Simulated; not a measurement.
A periodic structure is given below.

```cif
data_structure
_symmetry_space_group_name_H-M 'P 63 m c'
_symmetry_Int_Tables_number 186
_cell_length_a 3.1731
_cell_length_b 3.1731
_cell_length_c 4.8833
_cell_angle_alpha 90.000
_cell_angle_beta 90.000
_cell_angle_gamma 120.000
_cell_volume 42.58
loop_
_atom_site_label
_atom_site_type_symbol
_atom_site_symmetry_multiplicity
_atom_site_Wyckoff_symbol
_atom_site_fract_x
_atom_site_fract_y
_atom_site_fract_z
_atom_site_occupancy
Al1 Al 2 b 0.33333 0.66667 0.00173 1
N1 N 2 b 0.33333 0.66667 0.38327 1
```

Question: Summarise the structure in words.

Answer: The stoichiometry is AlN. It is primitive hexagonal, space group P6_3mc (No. 186). Prototype: wurtzite. Counting shared atoms by their share gives 2 Al, 2 N, or 4 atoms. Al is linked to four N in a tetrahedral arrangement at 1.86 to 1.92 Å. Around each N lie four Al in a tetrahedral arrangement at 1.86 to 1.92 Å. The bonds build a three-dimensional framework.

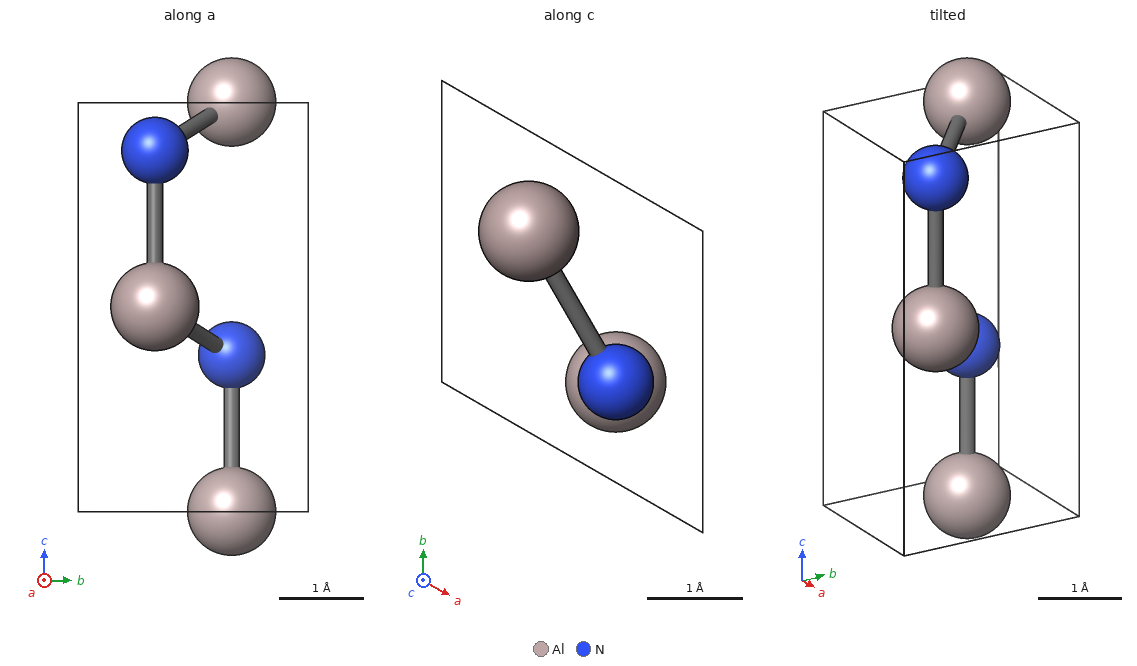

A ball-and-stick rendering, viewed along the a axis, along the c axis and slightly off an axis. The lines enclose the conventional unit cell; boundary atoms appear with their images.

The model was built from a structure as deposited in the Crystallography Open Database. The cell was then strained or its atoms displaced on purpose. It was run through an electronic-structure code as a DFT input.

The PBE single point behind this (4 atoms in its input) took 4.3 s on one thread of Arm Neoverse V1, with a peak memory of 0.32 GiB. Launch command: `dft run input.yaml --threads 1 --pin off --max-ram 2560MiB --backend cpu --events-out ev --progress --plain --runs-dir out`. The host was shared, and the program was a development build.
